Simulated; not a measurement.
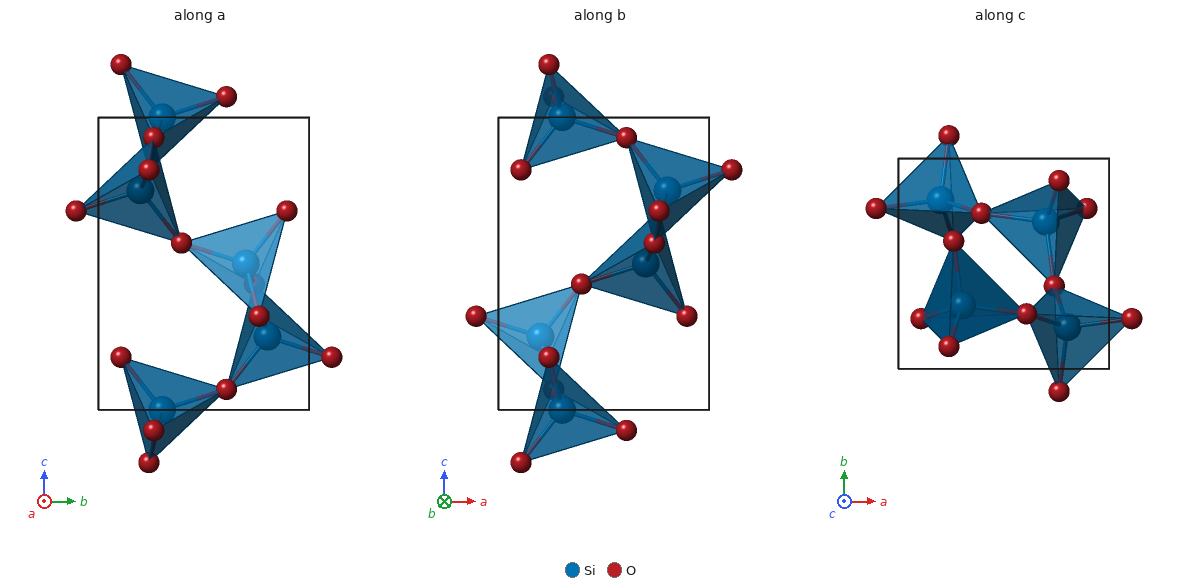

The image is a polyhedral drawing of a crystal, viewed along the a axis, along the b axis and along the c axis. The lines enclose the conventional unit cell; boundary atoms appear with their images. Some atoms of the next cells are drawn as well.

The composition is SiO₂.

Q: What does the coordination shell of O look like?

A: Each O has two Si in a bent arrangement.

Q: What are the neighbours of Si?

A: Four O in a tetrahedral arrangement.

Q: How far does the bonding extend?

A: The bonds build a three-dimensional framework.

Q: State the type of polyhedra and their mode of sharing.

A: The polyhedra are SiO4 tetrahedra; they share corners.

The initial geometry was a structure listed in the Materials Project. Earlier steps of the study may have refined or changed the cell and positions. An electronic-structure calculation with the program was run on it.

Run time: the r2SCAN single point behind this (12 atoms in its input) took 16 s of wall time on one thread of Intel Xeon Platinum 8488C (Sapphire Rapids), with a peak memory of 0.78 GiB. The host was shared with other jobs. The program was a development build.
